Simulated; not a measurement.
**Field-gradient calculation, with input and output: Cu₂O**

The run: field-gradient calculation of Cu₂O (Pn-3m, 6 atoms in the cell). Method and program: DFT, PBE, plane waves, PAW, no spin polarisation.

The structure derives from an entry of the Crystallography Open Database. Figures and captions count atoms from 1; the log counts them from 0 in places.

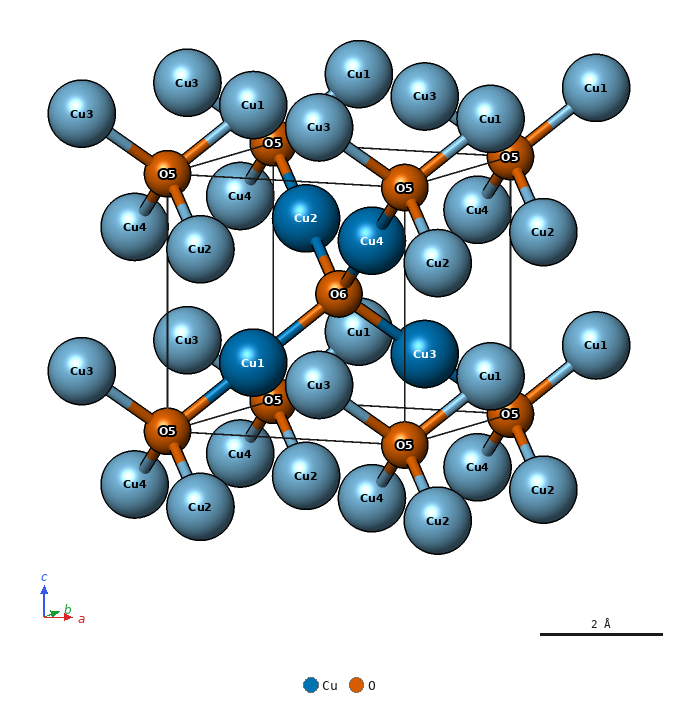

*The structure as given in the input (ball-and-stick view of the cell of the calculation, seen slightly off an axis; neighbours outside the cell are drawn fainter; atoms are numbered from 1 in the order of the input).*

Near neighbours in the crystal (not all of them lie inside the picture): Cu has 2 O at 1.84 Å; O has 4 Cu at 1.84 Å.

Input file
```yaml
crystal:
  lattice:
    - [4.26, 0.0, 0.0]
    - [0.0, 4.26, 0.0]
    - [0.0, 0.0, 4.26]
  atoms:
    - { symbol: Cu, position: [0.25, 0.25, 0.25] }
    - { symbol: Cu, position: [0.25, 0.75, 0.75] }
    - { symbol: Cu, position: [0.75, 0.75, 0.25] }
    - { symbol: Cu, position: [0.75, 0.25, 0.75] }
    - { symbol: O, position: [0.0, 0.0, 0.0] }
    - { symbol: O, position: [0.5, 0.5, 0.5] }
kpoints:
  mp_grid: { grid: [7, 7, 7] }
scf:
  occupations: { method: cold, width: 0.15 }
hamiltonian:
  xc: pbe
  pseudopotentials: { kind: paw }
output:
  forces: true
  stress: true
  populations: true
  efg:
    quadrupole_moments_barn: { Cu: -0.22, O: -0.02558 }
    contact_densities: true
```

Hardware: 4 threads of AMD EPYC (Zen 5), 64 GiB of memory available, shared host.

Launch command:
```bash
dft run input.yaml --threads 4 --pin off --max-ram 8192MiB --backend cpu --events-out ev --progress --plain --runs-dir out
```

What the program printed
```
Engine: dft, x86_64-unknown-linux-gnu
Pseudopotentials: kind: paw
Pseudopotential: Cu, paw, valence charge 19, recommended cutoff 420 eV (normal), Cu.paw
Pseudopotential: O, paw, valence charge 6, recommended cutoff 420 eV (normal), O.paw
Functional definition: PBE
  parameter kappa = 0.804
  parameter beta = 0.06672455060314922
  exchange = pbe_x(kappa = kappa, mu = beta*pi^2/3)
  correlation = pbe_c(beta = beta)
Crystal: 6 atoms, lattice volume = 77.309 Å³
Basis set: ecut = 420 eV, 1503 PW (Γ), exchange–correlation on 60×60×60 points (8 copies of the dense FFT grid, shifted against one another)
Bands: 53, of which v1, the nominal top of the filled ones, is band 44 counted from 1 (43 counted from 0)
Symmetry: 48 space group operations
Space group: Pn-3m (ITA 224), of the structure as read, at distance tolerance 4.3e-5 Å
k-points: 20 of 343
Non-local potential: Cu, projectors of the file, l = 0: 3, l = 1: 2, l = 2: 3, l = 3: 1
Non-local potential: O, projectors of the file, l = 0: 2, l = 1: 2, l = 2: 1
PAW form: soft (Blöchl's): semilocal exchange-correlation on the pseudo side does not see the compensation charge
PAW one-centre angular grid: Cu, 590 points (default); XC on 64 Gauss nodes
PAW one-centre angular grid: O, 110 points (default); XC on 64 Gauss nodes
Initial density: superposition of atomic densities (neutral atoms: chi_scale 0, normalization atom), corrected by the library's trained network
Initial wavefunctions: pseudopotential atomic-orbital guess
Functional: x = pbe(κ = 0.804, μ = 0.2195149727645171), c = pbe(β = 0.06672455060314922)
SCF iter   1: F=—  HF=-27632.965085 eV  |F-HF|=—  |Δ(HF+E_count)|=         —  Δρ=1.57e-3  dr2=1.05e-3  ethr=1.77e-3  ⟨swp⟩=6.0  Hψ=3884  notcnv=0  defer=9
preconditioner: auto → Resta (q_TF=auto, 2.788 Å⁻¹)  ε∞=11.0  [insulator: Δε(μ)=0.536 eV  Ē_g=10.012 eV  σ=0.150 eV  W_gap=0.96  n_scr=26 (ndim 8)  ℏωp=31.6 eV  f_vac=0.023  D(μ)=-0.00/eV (n_scr^D=0)  ε∞_Penn≈11.0]
SCF iter   2: F=—  HF=-27632.965555 eV  |F-HF|=—  |Δ(HF+E_count)|=   4.93e-4  S|Δr|=   7.96e-5  Δρ=6.48e-4  dr2=2.08e-4  ethr=1.20e-6  ⟨swp⟩=3.0  Hψ=2038  notcnv=0  defer=9
SCF iter   3: F=—  HF=-27632.965708 eV  |F-HF|=—  |Δ(HF+E_count)|=   2.16e-4  S|Δr|=   1.66e-4  Δρ=7.95e-4  dr2=2.93e-4  ethr=2.36e-7  ⟨swp⟩=2.0  Hψ=1828  notcnv=0  defer=9
SCF iter   4: F=—  HF=-27632.965691 eV  |F-HF|=—  |Δ(HF+E_count)|=   7.82e-6  S|Δr|=   3.45e-5  Δρ=1.62e-4  dr2=1.64e-5  ethr=2.36e-7  ⟨swp⟩=2.0  Hψ=1402  notcnv=0  defer=9
SCF iter   5: F=—  HF=-27632.965500 eV  |F-HF|=—  |Δ(HF+E_count)|=   1.73e-4  S|Δr|=   5.00e-5  Δρ=8.56e-5  dr2=4.32e-6  ethr=1.86e-8  ⟨swp⟩=2.0  Hψ=1524  notcnv=0  defer=9
SCF iter   6: F=—  HF=-27632.965494 eV  |F-HF|=—  |Δ(HF+E_count)|=   1.06e-8  S|Δr|=   1.62e-5  Δρ=2.76e-5  dr2=4.01e-7  ethr=4.91e-9  ⟨swp⟩=2.0  Hψ=1443  notcnv=0  defer=9
SCF iter   7: F=—  HF=-27632.965492 eV  |F-HF|=—  |Δ(HF+E_count)|=   9.14e-8  S|Δr|=   5.89e-6  Δρ=1.73e-5  dr2=1.16e-7  ethr=1.14e-10  ⟨swp⟩=7.7  Hψ=4235  notcnv=0
SCF iter   8: F=-27632.965493 eV  HF=-27632.965493 eV  |F-HF|=3.71e-9  |Δ(HF+E_count)|=   1.02e-8  S|Δr|=   1.23e-6  Δρ=6.29e-6  dr2=1.63e-8  ethr=1.14e-10  ⟨swp⟩=4.0  Hψ=3186  notcnv=0
Mixer restart at iter 8: flushing history
SCF iter   9: F=—  HF=-27632.971001 eV  |F-HF|=—  |Δ(HF+E_count)|=         —  Δρ=2.24e-5  dr2=2.14e-7  ethr=1.86e-11  ⟨swp⟩=2.0  Hψ=1505  notcnv=0
SCF iter  10: F=—  HF=-27632.971001 eV  |F-HF|=—  |Δ(HF+E_count)|=   2.31e-7  S|Δr|=   6.07e-9  Δρ=4.75e-5  dr2=9.25e-7  ethr=1.86e-11  ⟨swp⟩=3.0  Hψ=2277  notcnv=0  recentre
SCF iter  11: F=-27632.971001 eV  HF=-27632.971001 eV  |F-HF|=5.92e-9  |Δ(HF+E_count)|=   2.57e-7  S|Δr|=   2.72e-9  Δρ=2.96e-6  dr2=5.91e-9  ethr=1.86e-11  ⟨swp⟩=2.2  Hψ=3985  notcnv=0
SCF 1 converged in 11 iterations: F = -27632.971001 eV  dr2 = 5.91e-9
  greatest PAW one-centre occupation: 1.000 electrons in one spin orbital (limit 2), on the Cu atom at site 3 (counted from 0), in its partial waves of l = 0
```

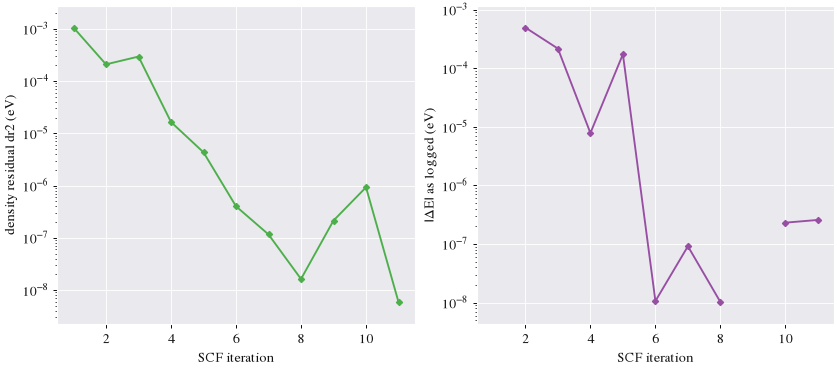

*Convergence of the self-consistent field: density residual dr2 and size of the energy change against the SCF iteration.*

The residual falls unevenly and jumps up by a factor of two or more 2 times on the way down.

```
SCF converged after 11 iterations
Stability not checked: this state was not tested for a lower state beside it, because cold or Methfessel-Paxton smearing, or corrected tetrahedra, fill the levels in a way that the test cannot read (fill_not_monotonic; see scf.lower_state_search)
Free energy (F): -27632.971001 eV
F+E_penalty+E_count: -27632.971003 eV  (lagrangian_ev)
Harris-Foulkes:  -27632.971001 eV  (|F-HF|=5.92e-9)
Internal energy: -27632.971001 eV  (E = F + TS)
E sigma→0 (E₀):  -27632.971001 eV
Fermi energy:    11.326210 eV
Smearing:        width narrowed from 0.1500 eV (input) to 0.0800 eV after iteration 8, whose occupations did not sum to the number of electrons (Fermi level in a gap)
Step filling:    the computed levels leave a gap of 0.5339 eV = 6.7 smearing widths at the electron count; against every level under it full and every level over it empty, smearing changes F+E_penalty+E_count by -3.03e-8 meV and its σ→0 estimate by -2.32e-6 meV
--- Per-component energies (eV) ---
  E_band       = -1830.499257
  E_kinetic    = 1544.896453
  E_local      = -19739.446273  (includes V_loc(G=0)·N_el)
  E_nonlocal   = 1675.954160
  E_hartree    = 8615.923556
  E_xc         = -498.751646
  E_vxc        = -641.146307  (∫ρ·V_xc dr)
  E_paw        = -6981.294167  (= ΣΔE_a)
  E_vpaw       = -1902.616236  (= ΣTr[D̂ρ^β])
  E_aug_tail   = 0.006066  (compensation charges beyond the density's cutoff)
  E_ewald      = -12250.259150
  E_smearing   = 0.000000  (= −TS)
  E_closure    = -0.000000  (closes the sum)
  E_count      = -0.000001  (occupations off the electron count; not in F)
  Σ components = -27632.971001   (vs F -27632.971001, Δ=0.00e0)
--- Forces (eV/Å), atoms counted from 1 ---
  atom   1  Cu     0.00000000    -0.00000000     0.00000000
  atom   2  Cu     0.00000000    -0.00000000    -0.00000000
  atom   3  Cu     0.00000000    -0.00000000    -0.00000000
  atom   4  Cu     0.00000000    -0.00000000     0.00000000
  atom   5  O      0.00000000     0.00000000     0.00000000
  atom   6  O      0.00000000     0.00000000     0.00000000
  max |Σ_I F_I| component: 4.63e-18 eV/Å
--- Stress (GPa, compression-positive) ---
        3.202257       0.000000       0.000000
        0.000000       3.202257       0.000000
        0.000000       0.000000       3.202257
  P = ⅓ Tr σ = 3.2023 GPa (32.023 kbar)
--- PAW observables at the nuclei: V_zz in 10²¹ V/m², potentials from the cell's mean, atoms counted from 1 ---
  atom   1  Cu V_zz =    -5.304623   η = 0.0000   by run symmetry: allowed   C_q = +28.2183 MHz
            electrostatic potential = -3756.655963 V   contact ρ = 147557.314524 e/Å³
  atom   2  Cu V_zz =    -5.304623   η = 0.0000   by run symmetry: allowed   C_q = +28.2183 MHz
            electrostatic potential = -3756.655963 V   contact ρ = 147557.314524 e/Å³
  atom   3  Cu V_zz =    -5.304623   η = 0.0000   by run symmetry: allowed   C_q = +28.2183 MHz
            electrostatic potential = -3756.655963 V   contact ρ = 147557.314524 e/Å³
  atom   4  Cu V_zz =    -5.304623   η = 0.0000   by run symmetry: allowed   C_q = +28.2183 MHz
            electrostatic potential = -3756.655963 V   contact ρ = 147557.314524 e/Å³
  atom   5  O  V_zz =    +0.000000   η = 0.0000   by run symmetry: forbidden   C_q = -0.0000 MHz
            electrostatic potential = -623.228582 V   contact ρ = 2155.864966 e/Å³
  atom   6  O  V_zz =    +0.000000   η = 0.0000   by run symmetry: forbidden   C_q = -0.0000 MHz
            electrostatic potential = -623.228582 V   contact ρ = 2155.864966 e/Å³
--- Band table (eV; the first three rows and the last of 20) ---
  k-point 0: bands = ["-101.0682", "-101.0669", "-101.0669", "-101.0669", "-58.6275", "-58.6133", "-58.6133", "-58.6133", "-58.3883", "-58.3883", "-58.3807", "-58.3807", "-58.3807", "-58.3773", "-58.3773", "-58.3773", "-9.2106", "-8.4598", "3.7041", "3.7041", "3.7041", "6.0989", "6.1473", "6.1473", "6.1473", "7.9752", "7.9752", "8.1037", "8.1037", "8.1037", "8.9870", "8.9870", "9.1006", "9.1006", "9.1006", "9.2408", "9.2408", "9.2408", "9.4436", "9.4436", "9.4436", "10.9982", "10.9982", "10.9982", "11.5321", "12.2115", "12.2115", "18.9102", "18.9102", "18.9102", "20.2743", "20.2743", "20.2743"]
  k-point 1: bands = ["-101.0682", "-101.0669", "-101.0668", "-101.0668", "-58.6268", "-58.6140", "-58.6132", "-58.6132", "-58.3880", "-58.3878", "-58.3811", "-58.3806", "-58.3806", "-58.3779", "-58.3774", "-58.3774", "-9.1728", "-8.4962", "3.7549", "3.7800", "3.7800", "5.6386", "5.9504", "5.9504", "6.5018", "8.0111", "8.0973", "8.1057", "8.2518", "8.2518", "8.9776", "9.0015", "9.0570", "9.1330", "9.1330", "9.1794", "9.2788", "9.2788", "9.3309", "9.4242", "9.4242", "10.2900", "10.9477", "10.9477", "11.7093", "12.5392", "12.9665", "18.5174", "18.8117", "18.8117", "19.2310", "19.8206", "19.8206"]
  k-point 2: bands = ["-101.0681", "-101.0671", "-101.0669", "-101.0669", "-58.6249", "-58.6159", "-58.6132", "-58.6132", "-58.3869", "-58.3863", "-58.3821", "-58.3803", "-58.3803", "-58.3794", "-58.3778", "-58.3778", "-9.0676", "-8.5989", "3.9125", "3.9916", "3.9916", "5.0923", "5.5252", "5.5252", "6.8751", "8.0616", "8.1207", "8.3337", "8.5296", "8.5296", "8.8995", "8.9257", "8.9529", "9.0422", "9.1155", "9.1155", "9.2368", "9.3551", "9.3551", "9.4521", "9.5036", "9.5036", "10.8066", "10.8066", "12.2060", "13.3742", "13.6862", "17.5450", "18.4156", "18.5906", "18.5906", "19.1210", "19.1210"]
  k-point 19: bands = ["-101.0674", "-101.0672", "-101.0672", "-101.0672", "-58.6275", "-58.6137", "-58.6132", "-58.6132", "-58.3874", "-58.3874", "-58.3871", "-58.3780", "-58.3780", "-58.3777", "-58.3776", "-58.3776", "-9.0161", "-8.5599", "3.7975", "3.8120", "3.8120", "5.2613", "5.2613", "5.2815", "7.7421", "7.8028", "7.8028", "8.5013", "8.5013", "8.7087", "8.7087", "8.7397", "9.0241", "9.0523", "9.0523", "9.2553", "9.2609", "9.2609", "9.3641", "9.3641", "10.0451", "10.2519", "10.3797", "10.3797", "13.4305", "13.5665", "13.5665", "15.5272", "15.8505", "15.8505", "18.6250", "19.0714", "24.5257"]
--- Löwdin populations: 6 sites ---
  site symbol       q [e]
     0     Cu     18.4430
     1     Cu     18.4430
     2     Cu     18.4430
     3     Cu     18.4430
     4      O      6.9321
     5      O      6.9321
  spilling = 0.004135 (of n_electrons = 88.000000)
```

File populations.tsv
```
# site	symbol	l	j	q
# orbitals = lowdin
# n_electrons = 88.000000
# spilling = 0.004135
0	Cu	0_3S	-	1.997566
0	Cu	0_4S	-	0.787491
0	Cu	1_3P	-	5.998813
0	Cu	2_3D	-	9.659127
1	Cu	0_3S	-	1.997566
1	Cu	0_4S	-	0.787491
1	Cu	1_3P	-	5.998813
1	Cu	2_3D	-	9.659127
2	Cu	0_3S	-	1.997566
2	Cu	0_4S	-	0.787491
2	Cu	1_3P	-	5.998813
2	Cu	2_3D	-	9.659127
3	Cu	0_3S	-	1.997566
3	Cu	0_4S	-	0.787491
3	Cu	1_3P	-	5.998813
3	Cu	2_3D	-	9.659127
4	O	0_2S	-	1.771660
4	O	1_2P	-	5.160413
5	O	0_2S	-	1.771660
5	O	1_2P	-	5.160413
```

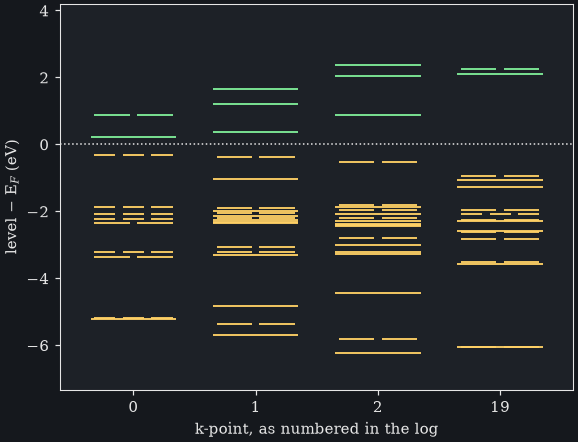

*Kohn–Sham levels near the Fermi level (dotted) at the few k-points that the log prints; levels within 0.02 eV of each other stand side by side.*

Among these points the highest filled and lowest empty levels are 0.53 eV apart, which is the gap on the mesh.

Key numbers

| quantity | value |
| --- | --- |
| outcome | converged |
| space group (tolerance 0.01 Å) | Pn-3m (224) |
| electrons treated | 88 |
| free energy | −27632.9710 eV |
| Fermi energy | 11.326 eV |
| gap on the k-point mesh | 0.53 eV |
| pressure | 3.20 GPa |
| field gradient V_zz (10²¹ V/m²) | Cu −5.30, Cu −5.30, Cu −5.30, Cu −5.30, O 0.0000, O 0.0000 |
| largest force (length of the vector) | under 0.001 eV/Å |
| wall time | 1.1 s (CPU time 2.9 s) |
| peak memory | 0.52 GiB |

Remarks

Settings chosen away from the usual ones: scf.occupations.method = "cold", scf.occupations.width = 0.15.
